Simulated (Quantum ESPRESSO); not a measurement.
**Ni$_{3}$Ge: single-point calculation (part 1 of 2)**

System: Ni$_{3}$Ge (P1, 4 atoms in the cell).
Method: Kohn-Sham DFT of a periodic cell, PBEsol, GBRV 1.5 PBEsol, spin-polarised (Quantum ESPRESSO 7.5).

The structure derives from a Materials Project entry.

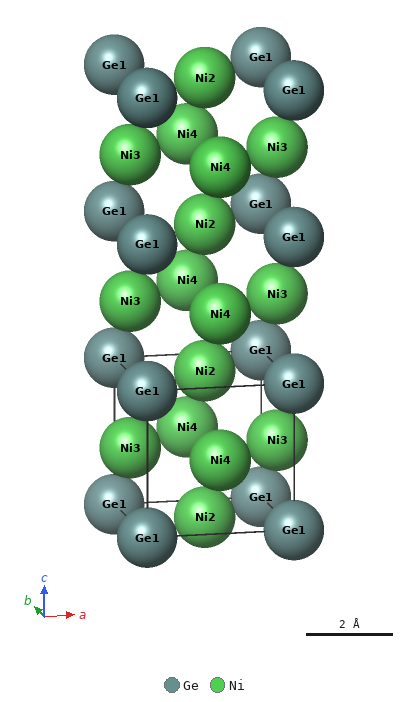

*The structure (spheres-only view of the cell of the calculation, repeated 1 × 1 × 3, seen slightly off an axis; atoms are numbered from 1 in the order of the input).*

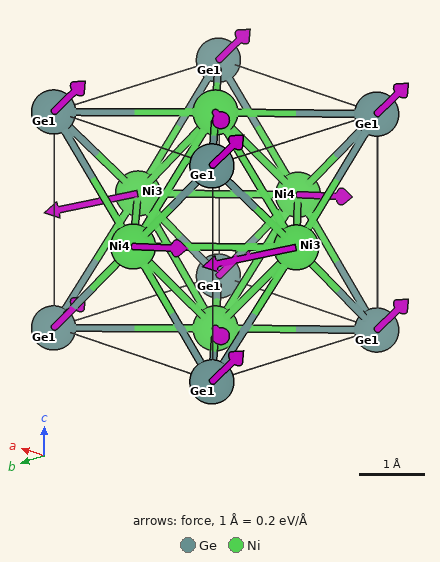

*Forces on the atoms as pink arrows (ball-and-stick view of the cell of the calculation, seen at an oblique angle; atoms are numbered from 1 in the order of the input).*

The largest act on Ni3 (0.30 eV/Å); Ni2 (0.24 eV/Å); Ni4 (0.23 eV/Å); Ge1 (0.18 eV/Å). 

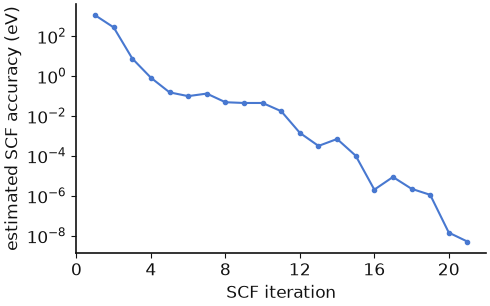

*Convergence of the self-consistent field: estimated SCF accuracy against the iteration.*

The field takes 21 iterations in all.

The input that produced these results follows, with the program's output.

### Input file
```
&CONTROL
  calculation = 'scf'
  prefix = 'pwscf'
  outdir = './tmp'
  pseudo_dir = './pseudo'
  tprnfor = .true.
  tstress = .true.
  disk_io = 'nowf'
/
&SYSTEM
  ibrav = 0
  nat = 4
  ntyp = 2
  ecutwfc = 68
  ecutrho = 544
  nbnd = 48
  occupations = 'smearing'
  smearing = 'mv'
  degauss = 0.00367493
  nspin = 2
  starting_magnetization(1) = 0
  starting_magnetization(2) = 0.0556
/
&ELECTRONS
  conv_thr = 8d-10
  electron_maxstep = 120
  mixing_beta = 0.3
/
ATOMIC_SPECIES
Ge    72.6300 ge_pbesol_v1.4.uspp.F.UPF
Ni    58.6934 ni_pbesol_v1.4.uspp.F.UPF
CELL_PARAMETERS angstrom
   3.5303341067    0.0000000000    0.0000000000
   0.0000000000    3.5303341067    0.0000000000
   0.0000000000    0.0000000000    3.5303341067
ATOMIC_POSITIONS crystal
Ge    -0.0015770000    0.0060320000   -0.0018790000
Ni     0.5016660000    0.5010770000   -0.0010590000
Ni    -0.0058270000    0.4982680000    0.5001050000
Ni     0.4965640000    0.0054070000    0.5002860000
K_POINTS automatic
3 3 3 0 0 0
```

Launched with:
```bash
OMP_NUM_THREADS=1 pw.x -in pw.in > pw.out
```

### The program's output
```
This program is part of the open-source Quantum ESPRESSO suite
     for quantum simulation of materials; please cite
         "P. Giannozzi et al., J. Phys.:Condens. Matter 21 395502 (2009);
         "P. Giannozzi et al., J. Phys.:Condens. Matter 29 465901 (2017);
         "P. Giannozzi et al., J. Chem. Phys. 152 154105 (2020);
          URL
     in publications or presentations arising from this work. More details at

     G-vector sticks info
     --------------------
     sticks:   dense  smooth     PW     G-vecs:    dense   smooth      PW
     Sum        1933     973    277                63581    22575    3407

     Using Slab Decomposition

     bravais-lattice index     =            0
     lattice parameter (alat)  =       6.6714  a.u.
     unit-cell volume          =     296.9231 (a.u.)^3
     number of atoms/cell      =            4
     number of atomic types    =            2
     number of electrons       =        68.00
     number of Kohn-Sham states=           48
     kinetic-energy cutoff     =      68.0000  Ry
     charge density cutoff     =     544.0000  Ry
     scf convergence threshold =      8.0E-10
     mixing beta               =       0.3000
     number of iterations used =            8  plain     mixing
     Exchange-correlation= SLA  PW   PSX  PSC
                           (   1   4  10   8   0   0   0)

     celldm(1)=   6.671365  celldm(2)=   0.000000  celldm(3)=   0.000000
     celldm(4)=   0.000000  celldm(5)=   0.000000  celldm(6)=   0.000000

     crystal axes: (cart. coord. in units of alat)
               a(1) = (   1.000000   0.000000   0.000000 )
               a(2) = (   0.000000   1.000000   0.000000 )
               a(3) = (   0.000000   0.000000   1.000000 )

     reciprocal axes: (cart. coord. in units 2 pi/alat)
               b(1) = (  1.000000  0.000000  0.000000 )
               b(2) = (  0.000000  1.000000  0.000000 )
               b(3) = (  0.000000  0.000000  1.000000 )

     PseudoPot. # 1 for Ge read from file:
     ge_pbesol_v1.4.uspp.F.UPF
     Pseudo is Ultrasoft + core correction, Zval = 14.0
     Generated by new atomic code, or converted to UPF format
     Using radial grid of  873 points,  6 beta functions with:
                l(1) =   0
                l(2) =   0
                l(3) =   1
                l(4) =   1
                l(5) =   2
                l(6) =   2
     Q(r) pseudized with  8 coefficients,  rinner =    1.400   1.400   1.400
                                                       1.400   1.400

     PseudoPot. # 2 for Ni read from file:
     ni_pbesol_v1.4.uspp.F.UPF
     Pseudo is Ultrasoft + core correction, Zval = 18.0
     Generated by new atomic code, or converted to UPF format
     Using radial grid of  865 points,  6 beta functions with:
                l(1) =   0
                l(2) =   0
                l(3) =   1
                l(4) =   1
                l(5) =   2
                l(6) =   2
     Q(r) pseudized with 10 coefficients,  rinner =    0.980   0.980   0.980
                                                       0.980   0.980

     atomic species   valence    mass     pseudopotential
     Ge               14.00    72.63000     Ge( 1.00)
     Ni               18.00    58.69340     Ni( 1.00)

     Starting magnetic structure
     atomic species   magnetization
     Ge              0.000
     Ni              0.056

     No symmetry found

   Cartesian axes

     site n.     atom                  positions (alat units)
         1        Ge     tau(   1) = (  -0.0015770   0.0060320  -0.0018790  )
         2        Ni     tau(   2) = (   0.5016660   0.5010770  -0.0010590  )
         3        Ni     tau(   3) = (  -0.0058270   0.4982680   0.5001050  )
         4        Ni     tau(   4) = (   0.4965640   0.0054070   0.5002860  )

     number of k points=    14  Marzari-Vanderbilt smearing, width (Ry)=  0.0037
                       cart. coord. in units 2pi/alat
        k(    1) = (   0.0000000   0.0000000   0.0000000), wk =   0.0370370
        k(    2) = (   0.0000000   0.0000000   0.3333333), wk =   0.0740741
        k(    3) = (   0.0000000   0.3333333   0.3333333), wk =   0.0740741
        k(    4) = (   0.3333333   0.3333333   0.3333333), wk =   0.0740741
        k(    5) = (   0.3333333   0.0000000   0.0000000), wk =   0.0740741
        k(    6) = (   0.0000000   0.3333333   0.0000000), wk =   0.0740741
        k(    7) = (   0.0000000  -0.3333333   0.3333333), wk =   0.0740741
        k(    8) = (   0.3333333   0.0000000  -0.3333333), wk =   0.0740741
        k(    9) = (  -0.3333333   0.0000000  -0.3333333), wk =   0.0740741
        k(   10) = (   0.3333333  -0.3333333   0.0000000), wk =   0.0740741
        k(   11) = (  -0.3333333  -0.3333333   0.0000000), wk =   0.0740741
        k(   12) = (  -0.3333333  -0.3333333   0.3333333), wk =   0.0740741
        k(   13) = (  -0.3333333   0.3333333  -0.3333333), wk =   0.0740741
        k(   14) = (   0.3333333  -0.3333333  -0.3333333), wk =   0.0740741

     Dense  grid:    63581 G-vectors     FFT dimensions: (  50,  50,  50)

     Smooth grid:    22575 G-vectors     FFT dimensions: (  36,  36,  36)

     Check: negative core charge=   -0.000004
     Generating pointlists ...
     new r_m :   0.2888 (alat units)  1.9270 (a.u.) for type    1
     new r_m :   0.2888 (alat units)  1.9270 (a.u.) for type    2

     Initial potential from superposition of free atoms

     starting charge      61.9992, renormalised to      68.0000
     Starting wfcs are   48 randomized atomic wfcs

     Self-consistent Calculation

     iteration #  1     ecut=    68.00 Ry     beta= 0.30
     Davidson diagonalization with overlap
     ethr =  1.00E-02,  avg # of iterations =  7.4

     WARNING: integrated charge=    68.00143070, expected=    68.00000000

     total energy              =   -1221.93595711 Ry
     estimated scf accuracy    <      82.64926501 Ry

     total magnetization       =     0.45 Bohr mag/cell
     absolute magnetization    =     0.76 Bohr mag/cell

     iteration #  2     ecut=    68.00 Ry     beta= 0.30
     Davidson diagonalization with overlap
     ethr =  1.00E-02,  avg # of iterations =  3.0

     WARNING: integrated charge=    68.00113640, expected=    68.00000000

     total energy              =   -1240.37103879 Ry
     estimated scf accuracy    <      19.55949074 Ry

     total magnetization       =     0.22 Bohr mag/cell
     absolute magnetization    =     0.24 Bohr mag/cell

     iteration #  3     ecut=    68.00 Ry     beta= 0.30
     Davidson diagonalization with overlap
     ethr =  1.00E-02,  avg # of iterations =  2.1
     Minimization algorithm failed to find Fermi energy: reverting to bisection
     Possible cause: smearing is larger than the electronic band-gap.

     WARNING: integrated charge=    68.00061753, expected=    68.00000000

     total energy              =   -1242.42615154 Ry
     estimated scf accuracy    <       0.54100067 Ry

     total magnetization       =     0.37 Bohr mag/cell
     absolute magnetization    =     0.73 Bohr mag/cell

     iteration #  4     ecut=    68.00 Ry     beta= 0.30
     Davidson diagonalization with overlap
     ethr =  7.96E-04,  avg # of iterations =  3.1

     WARNING: integrated charge=    68.00042313, expected=    68.00000000

     total energy              =   -1242.53140211 Ry
     estimated scf accuracy    <       0.05961041 Ry

     total magnetization       =     0.91 Bohr mag/cell
     absolute magnetization    =     1.06 Bohr mag/cell

     iteration #  5     ecut=    68.00 Ry     beta= 0.30
     Davidson diagonalization with overlap
     ethr =  8.77E-05,  avg # of iterations =  3.0

     WARNING: integrated charge=    68.00034730, expected=    68.00000000

     total energy              =   -1242.54158016 Ry
     estimated scf accuracy    <       0.01113947 Ry

     total magnetization       =     0.48 Bohr mag/cell
     absolute magnetization    =     0.70 Bohr mag/cell

     iteration #  6     ecut=    68.00 Ry     beta= 0.30
     Davidson diagonalization with overlap
     ethr =  1.64E-05,  avg # of iterations =  1.8

     WARNING: integrated charge=    68.00026872, expected=    68.00000000

     total energy              =   -1242.54161638 Ry
     estimated scf accuracy    <       0.00711820 Ry

     total magnetization       =     0.50 Bohr mag/cell
     absolute magnetization    =     0.70 Bohr mag/cell

     iteration #  7     ecut=    68.00 Ry     beta= 0.30
     Davidson diagonalization with overlap
     ethr =  1.05E-05,  avg # of iterations =  1.1

     WARNING: integrated charge=    68.00004192, expected=    68.00000000

     total energy              =   -1242.54213349 Ry
     estimated scf accuracy    <       0.00954062 Ry

     total magnetization       =     0.50 Bohr mag/cell
     absolute magnetization    =     0.68 Bohr mag/cell

     iteration #  8     ecut=    68.00 Ry     beta= 0.30
     Davidson diagonalization with overlap
     ethr =  1.05E-05,  avg # of iterations =  1.0

     WARNING: integrated charge=    68.00003902, expected=    68.00000000

     total energy              =   -1242.54303676 Ry
     estimated scf accuracy    <       0.00354861 Ry

     total magnetization       =     0.25 Bohr mag/cell
     absolute magnetization    =     0.43 Bohr mag/cell

     iteration #  9     ecut=    68.00 Ry     beta= 0.30
     Davidson diagonalization with overlap
     ethr =  5.22E-06,  avg # of iterations =  1.3

     WARNING: integrated charge=    68.00003785, expected=    68.00000000

     total energy              =   -1242.54310111 Ry
     estimated scf accuracy    <       0.00323069 Ry

     total magnetization       =     0.23 Bohr mag/cell
     absolute magnetization    =     0.41 Bohr mag/cell

     iteration # 10     ecut=    68.00 Ry     beta= 0.30
     Davidson diagonalization with overlap
     ethr =  4.75E-06,  avg # of iterations =  1.0

     WARNING: integrated charge=    68.00001334, expected=    68.00000000

     total energy              =   -1242.54373146 Ry
     estimated scf accuracy    <       0.00326544 Ry

     total magnetization       =     0.22 Bohr mag/cell
     absolute magnetization    =     0.40 Bohr mag/cell

     iteration # 11     ecut=    68.00 Ry     beta= 0.30
     Davidson diagonalization with overlap
     ethr =  4.75E-06,  avg # of iterations =  1.0

     WARNING: integrated charge=    67.99998068, expected=    68.00000000

     total energy              =   -1242.54414466 Ry
     estimated scf accuracy    <       0.00126773 Ry

     total magnetization       =     0.15 Bohr mag/cell
     absolute magnetization    =     0.28 Bohr mag/cell

     iteration # 12     ecut=    68.00 Ry     beta= 0.30
     Davidson diagonalization with overlap
     ethr =  1.86E-06,  avg # of iterations =  2.3

     WARNING: integrated charge=    67.99998974, expected=    68.00000000

     total energy              =   -1242.54433345 Ry
     estimated scf accuracy    <       0.00010636 Ry

     total magnetization       =     0.18 Bohr mag/cell
     absolute magnetization    =     0.23 Bohr mag/cell

     iteration # 13     ecut=    68.00 Ry     beta= 0.30
     Davidson diagonalization with overlap
     ethr =  1.56E-07,  avg # of iterations =  1.0

     total energy              =   -1242.54432032 Ry
     estimated scf accuracy    <       0.00002303 Ry

     total magnetization       =     0.15 Bohr mag/cell
     absolute magnetization    =     0.22 Bohr mag/cell

     iteration # 14     ecut=    68.00 Ry     beta= 0.30
     Davidson diagonalization with overlap
     ethr =  3.39E-08,  avg # of iterations =  1.2

     total energy              =   -1242.54433248 Ry
     estimated scf accuracy    <       0.00005073 Ry

     total magnetization       =     0.15 Bohr mag/cell
     absolute magnetization    =     0.22 Bohr mag/cell

     iteration # 15     ecut=    68.00 Ry     beta= 0.30
     Davidson diagonalization with overlap
     ethr =  3.39E-08,  avg # of iterations =  1.6

     total energy              =   -1242.54433695 Ry
     estimated scf accuracy    <       0.00000733 Ry

     total magnetization       =     0.17 Bohr mag/cell
     absolute magnetization    =     0.22 Bohr mag/cell

     iteration # 16     ecut=    68.00 Ry     beta= 0.30
     Davidson diagonalization with overlap
     ethr =  1.08E-08,  avg # of iterations =  1.0

     total energy              =   -1242.54433655 Ry
     estimated scf accuracy    <       0.00000015 Ry

     total magnetization       =     0.16 Bohr mag/cell
     absolute magnetization    =     0.22 Bohr mag/cell

     iteration # 17     ecut=    68.00 Ry     beta= 0.30
     Davidson diagonalization with overlap
     ethr =  2.18E-10,  avg # of iterations =  2.0

     total energy              =   -1242.54433684 Ry
     estimated scf accuracy    <       0.00000063 Ry

     total magnetization       =     0.16 Bohr mag/cell
     absolute magnetization    =     0.21 Bohr mag/cell

     iteration # 18     ecut=    68.00 Ry     beta= 0.30
     Davidson diagonalization with overlap
     ethr =  2.18E-10,  avg # of iterations =  1.1

     total energy              =   -1242.54433688 Ry
     estimated scf accuracy    <       0.00000016 Ry

     total magnetization       =     0.16 Bohr mag/cell
     absolute magnetization    =     0.21 Bohr mag/cell

     iteration # 19     ecut=    68.00 Ry     beta= 0.30
     Davidson diagonalization with overlap
     ethr =  2.18E-10,  avg # of iterations =  1.0

     total energy              =   -1242.54433689 Ry
     estimated scf accuracy    <       0.00000008 Ry

     total magnetization       =     0.16 Bohr mag/cell
     absolute magnetization    =     0.21 Bohr mag/cell

     iteration # 20     ecut=    68.00 Ry     beta= 0.30
     Davidson diagonalization with overlap
     ethr =  1.23E-10,  avg # of iterations =  1.0

     total energy              =   -1242.54433689 Ry
     estimated scf accuracy    <          1.0E-09 Ry

     total magnetization       =     0.16 Bohr mag/cell
     absolute magnetization    =     0.21 Bohr mag/cell

     iteration # 21     ecut=    68.00 Ry     beta= 0.30
     Davidson diagonalization with overlap
     ethr =  1.51E-12,  avg # of iterations =  1.5

     Magnetic moment per site  (integrated on atomic sphere of radius R)
     atom   1 (R=0.289)  charge= 11.9256  magn= -0.0046
     atom   2 (R=0.289)  charge= 16.7516  magn=  0.0610
     atom   3 (R=0.289)  charge= 16.7517  magn=  0.0609
     atom   4 (R=0.289)  charge= 16.7513  magn=  0.0616

     End of self-consistent calculation

 ------ SPIN UP ------------

          k = 0.0000 0.0000 0.0000 (  2801 PWs)   bands (ev):
```

The PBEsol single point behind this (4 atoms in its input) took 2.5 min of wall time on one thread of Arm Neoverse V1. The host was shared with other jobs, which can slow a run.
